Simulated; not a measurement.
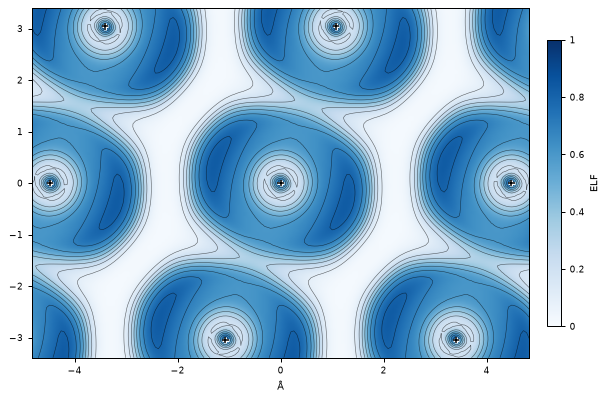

The ELF on a plane through atoms (crosses mark nuclei in the plane).

The calculation used Kohn-Sham DFT of a periodic cell, BLYP, built-in PAW.

Candidates:
A. I, a = 4.38 Å, b = 4.73 Å, c = 7.82 Å, α = 90.00°, β = 90.00°, γ = 90.00°. Space group Fmmm; a cell that goes back to a database of computed crystals (as listed there, or changed since), not necessarily the ambient phase; computed pressure about 3 GPa in this cell.
B. Ta, a = 3.30 Å, b = 3.30 Å, c = 3.30 Å, α = 90.00°, β = 90.00°, γ = 90.00°. Space group Im-3m; computed pressure about 9 GPa in this cell.

### Which system is this?

Candidate A: I on the (111) plane of the conventional cell, which holds I. I–I (3.23 Å): the ELF is about 0.30 at the midpoint.

Of two timed runs behind this (BLYP band structure), the shorter took 1.3 s of wall time and the longer 4.3 s, on 2 threads of Intel Xeon at 2.7 GHz. The hosts were shared, and the program was a development build.
